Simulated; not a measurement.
System: NbRh, space group P4/mmm (No. 123).

The given structure:
```
Rh Nb
1.0
     2.84200    0.00000    0.00000
     0.00000    2.84200    0.00000
     0.00000    0.00000    3.80900
Rh Nb
1 1
Cartesian
  1.4210 1.4210 1.9045
  0.0000 0.0000 0.0000
```

How it was computed, with an electronic-structure code: plane-wave DFT, no spin polarisation; energies at scaled volumes of the given cell, shape and fractions fixed, counted from the fit's minimum, third-order Birch-Murnaghan fit. Level: PBE.

k mesh 9×9×7; occupations Fermi–Dirac; smearing width 0.05 eV; potentials built-in PAW; wave cutoff 420 eV; density cutoff 1680 eV.

Predict the energy and pressure against volume. The volume takes the values 14.46, 14.77, 15.07, 15.38, 15.69, 16.00, 16.31 Å³/atom.

A third-order Birch–Murnaghan fit gives V0 = 15.86 Å³/atom, B0 = 221 GPa and B′ = 4.4. The energy is 101 meV/atom at volume 14.46 Å³/atom and 8 meV/atom at 16.31 Å³/atom; the lowest computed point is at volume 16.00 Å³/atom (1 meV/atom), in a single well. The pressure falls from 25.10 GPa at volume 14.46 Å³/atom to −5.73 GPa at 16.31 Å³/atom, and changes sign near 15.87 Å³/atom.

| volume (Å³/atom) | energy (meV/atom) | pressure (GPa) |
| --- | --- | --- |
| 14.46 | 101 | 25.10 |
| 14.77 | 59 | 18.51 |
| 15.07 | 30 | 12.58 |
| 15.38 | 11 | 7.25 |
| 15.69 | 1 | 2.46 |
| 16.00 | 1 | −1.85 |
| 16.31 | 8 | −5.73 |

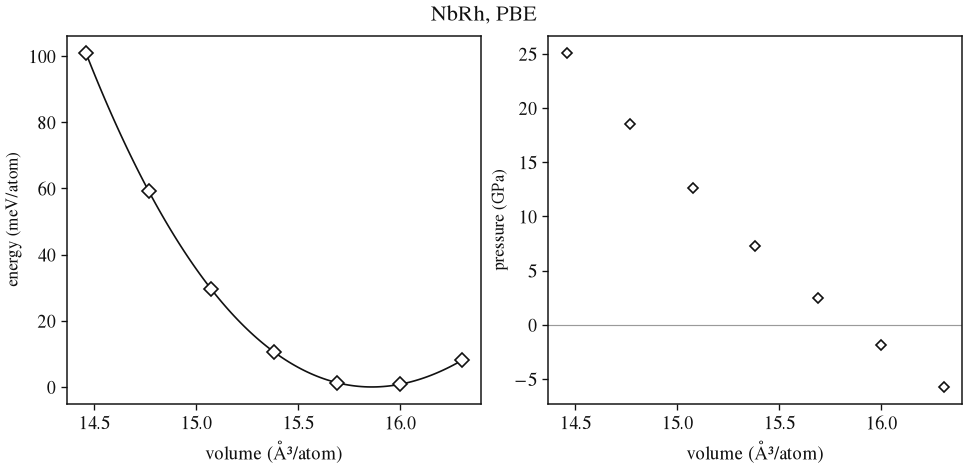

Caveats: the atomic fractions, and in a volume scan the shape, are frozen while scaling, which makes layered, chain and framework solids too stiff.

Time and hardware: the PBE equation of state behind this (2 atoms in its input) took 14 s of wall time on 2 threads of Intel Xeon at 2.7 GHz. The host was shared with other jobs. The program was a development build.
